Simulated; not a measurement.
Geometry relaxation of SnO2 (part 4 of 4)

SnO2 (slab, 24 atoms in the cell); DFT r2SCAN, scalar-relativistic, plane waves, PAW, no spin polarisation; cutoff 500 eV, 8×4×1 k-mesh, Gaussian smearing of 0.05 eV. The structure derives from a Materials Project entry. It belongs to a series of runs on one base structure; here: (1 1 0) slab, atoms relaxed.

Geometry of the input (Å; fractional positions):
```
3.2007  0.0000  0.0000
0.0000  6.7316  0.0000
0.0000  0.0000  27.7104
O  0.0000  0.0001  0.2707
O  0.5000  0.6941  0.3178
Sn 0.5000  0.0000  0.3178
Sn 0.0000  0.5000  0.3178
O  0.5000  0.3059  0.3178
O  0.0000  1.0000  0.3650
O  0.0000  0.5001  0.3921
O  0.5000  0.1941  0.4393
Sn 0.5000  0.5001  0.4393
Sn 0.0000  0.0001  0.4393
O  0.5000  0.8060  0.4393
O  0.0000  0.5000  0.4864
O  0.0000  0.0001  0.5136
O  0.5000  0.6942  0.5607
Sn 0.5000  0.0001  0.5607
Sn 0.0000  0.5001  0.5607
O  0.5000  0.3060  0.5607
O  0.0000  0.0000  0.6079
O  0.0000  0.5001  0.6350
O  0.5000  0.1942  0.6822
Sn 0.5000  0.5001  0.6822
Sn 0.0000  0.0001  0.6822
O  0.5000  0.8060  0.6822
O  0.0000  0.5001  0.7293
```

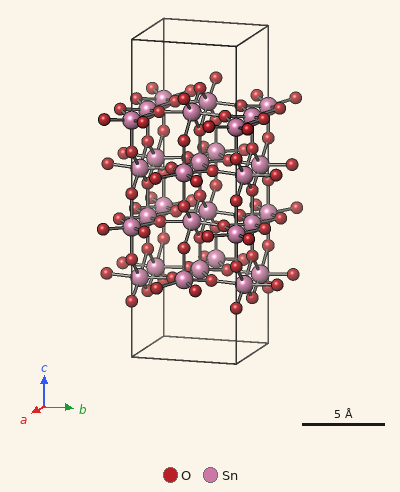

The geometry at step 7 of the log (ball-and-stick view of the 2 × 1 repeat of the cell, with the vacuum cut short, seen slightly off an axis; bonded neighbours outside the cell are drawn too).

## Trajectory as extended XYZ, continued
```
24
Lattice="3.2007 0.0000 0.0000 0.0000 6.7316 0.0000 0.0000 0.0000 27.7104" Properties=species:S:1:pos:R:3:forces:R:3 step=7 energy=-57406.18242
O     0.0000    0.0005    7.4037    0.0000   0.0000  -0.0018
O     1.6004    4.6147    8.6798    0.0000   0.0016   0.0000
Sn    1.6004    0.0003    8.5672    0.0000   0.0000  -0.0025
Sn    0.0000    3.3661    8.9675    0.0000   0.0000   0.0007
O     1.6004    2.1174    8.6802    0.0000  -0.0015  -0.0002
O     0.0000    6.7317   10.0221    0.0000   0.0001   0.0019
O     0.0000    3.3663   10.9570    0.0000  -0.0001   0.0008
O     1.6004    1.3187   12.1530    0.0000  -0.0018   0.0000
Sn    1.6004    3.3662   12.3024    0.0000   0.0000  -0.0030
Sn    0.0000    0.0004   12.0445    0.0000   0.0000   0.0024
O     1.6004    5.4136   12.1533    0.0000   0.0018  -0.0001
O     0.0000    3.3661   13.5733    0.0000   0.0000   0.0028
O     0.0000    0.0006   14.1371    0.0000   0.0000  -0.0028
O     1.6004    4.6846   15.5572    0.0000  -0.0018   0.0001
Sn    1.6004    0.0005   15.4080    0.0000   0.0000   0.0030
Sn    0.0000    3.3663   15.6659    0.0000   0.0000  -0.0024
O     1.6004    2.0479   15.5575    0.0000   0.0018   0.0000
O     0.0000    0.0003   16.7534    0.0000   0.0001  -0.0008
O     0.0000    3.3665   17.6883    0.0000  -0.0001  -0.0019
O     1.6004    1.2492   19.0302    0.0000   0.0015   0.0002
Sn    1.6004    3.3663   19.1432    0.0000   0.0000   0.0025
Sn    0.0000    0.0005   18.7429    0.0000   0.0000  -0.0007
O     1.6004    5.4835   19.0306    0.0000  -0.0016   0.0000
O     0.0000    3.3661   20.3067    0.0000   0.0000   0.0018
```

## Results in brief

| quantity | value |
| --- | --- |
| outcome | converged |
| electrons treated | 208 |
| free energy | −57406.1824 eV |
| vacuum level above the Fermi level, top face | 7.11 eV |
| vacuum level above the Fermi level, bottom face | 7.11 eV |
| Fermi energy | 1.260 eV |
| gap on the k-point mesh | 1.42 eV |
| final volume | 597.04 Å³ |
| vacuum level above the Fermi level (upper face) | 7.11 eV |
| largest force (length of the vector) at the end | 0.003 eV/Å |
| hardware | 2 threads of Intel Xeon @ 2.50GHz (Skylake/Cascade Lake), 189 GiB of memory available, shared host |
| wall time | 30 min (CPU time 59 min) |
| peak memory | 3.1 GiB |

## Remarks

The program warns: the exchange-correlation potential is rough where the density is thin.
